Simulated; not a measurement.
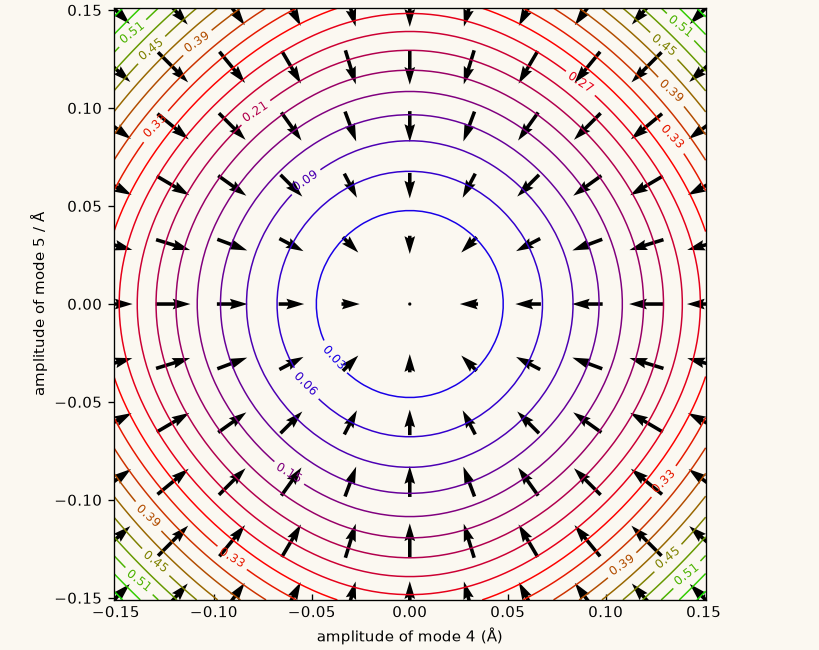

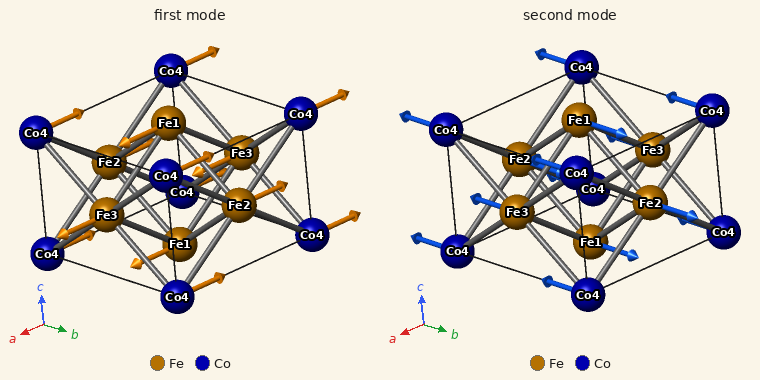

Energy landscape of Fe₃Co (P4/mmm, No. 123; 4 atoms in the cell). The energy is mapped over two normal modes frozen in (zone-centre modes of the 4-atom cell of this scan). First axis: amplitude of mode 4 (181 cm⁻¹), largest displacement. Second axis: amplitude of mode 5 (181 cm⁻¹), largest displacement. Nothing is relaxed (the cell and all other modes fixed). The scan uses an 11 × 11 grid; 21 points were computed and 100 follow by symmetry. Points are written as (first, second). Energies: eV per cell, counted from the lowest grid point. The electronic state followed may not be the lowest one. Level of theory: DFT PBEsol, scalar-relativistic, plane waves, PAW. Settings: cutoff 520 eV, k-mesh 10×10×14 in the order of the run's cell vectors, gaussian smearing 0.15 eV, spin-polarised.

Drawn: contour lines labelled in eV, arrows along the force (downhill), their lengths compressed. Between grid points the surface is interpolated. The second picture is the structure at the lowest point

Question: What does the map say about the system?

Answer: The lowest grid point is at (0.000 Å, 0.000 Å). It is the only kind of minimum in the scanned range. The highest grid point, (−0.151 Å, −0.151 Å), lies 0.585 eV above the lowest.

The input of one point:

```yaml
crystal:
  lattice:
    - [3.9667863457, 0.0, 0.0]
    - [0.0, 3.9667863457, 0.0]
    - [0.0, 0.0, 2.7907050863]
  atoms:
    - { symbol: Fe, position: [0.5, 0.5, 0.0], spin: 2.48 }
    - { symbol: Fe, position: [0.5, 0.0, 0.5], spin: 2.8 }
    - { symbol: Fe, position: [0.0, 0.5, 0.5], spin: 2.8 }
    - { symbol: Co, position: [0.0, 0.0, 0.0], spin: 1.97 }
basis:
  ecutwfc: 520.0
kpoints:
  mp_grid: { grid: [10, 10, 14] }
hamiltonian:
  xc: pbesol
  pseudopotentials: { kind: paw, paw: { folder: soft_1 } }
scf:
  occupations: { method: gaussian, width: 0.15 }
output:
  forces: true
  stress: true
  eigenvalues: true
  populations: true
  write_density: true
  write_potential: true
  elf: true
  volumetric_format: npy
magnetization:
  spin_polarized: true
```

Each point was launched as `dft run input.yaml --threads 4 --pin off --max-ram 8192MiB --backend cpu --events-out ev --progress --plain --runs-dir out`. Time for the 21 points that were run: 19 min on 4 threads of Intel(R) Xeon(R) Platinum 8488C (Sapphire Rapids), on a shared host.
